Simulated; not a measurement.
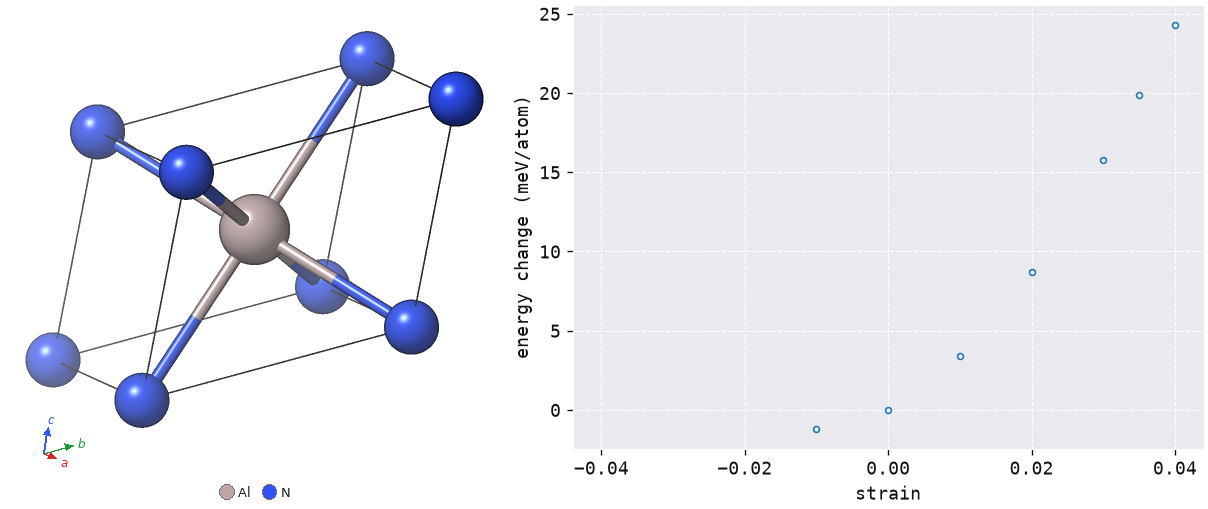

The picture above shows the energy change against strain for AlN, space group Fm-3m (No. 225). The cell is drawn beside the plot.

Structure:
```xyz
2
Lattice="0.0000 2.0345 2.0345 2.0345 0.0000 2.0345 2.0345 2.0345 0.0000" Properties=species:S:1:pos:R:3 pbc="T T T"
Al    2.0345    2.0345    2.0345
N     0.0000    0.0000    0.0000
```

Calculation: homogeneous strain of a crystal along one Voigt pattern with engineering shear, fractional coordinates fixed, by plane-wave density functional theory with PAW datasets, free energies less that of the undisturbed cell; scalar-relativistic. Level: PBEsol, no spin polarisation.

- wave cutoff: 420 eV
- k mesh: 10×10×10
- occupations: Gaussian
- smearing width: 0.05 eV
- k shift: (0, 0, 0) (mesh steps)
- start: as given
- strain pattern: (0, 0, 1, 0, 0, 0) (xx yy zz yz xz xy with engineering shear)

The points at strain −0.040, −0.030 and −0.020 are left out of the plot. What values does the calculation give there?

```json
{"strain": "-0.040", "energy change (meV/atom)": "11.29"}
{"strain": "-0.030", "energy change (meV/atom)": "4.11"}
{"strain": "-0.020", "energy change (meV/atom)": "0.10"}
```

Keep in mind: reference crystal is not relaxed.

Cost: 10 of the runs behind this (PBEsol single point; inputs of 2 atoms) took 0.99 to 1.6 s of wall time each (median 1.3 s), on one thread of Intel Xeon Platinum 8259CL (Skylake/Cascade Lake). Launch command: `dft run input.yaml --threads 1 --pin off --max-ram 2560MiB --backend cpu --events-out ev --progress --plain --runs-dir out`. The hosts were shared, so the times are rough. The program was a development build.
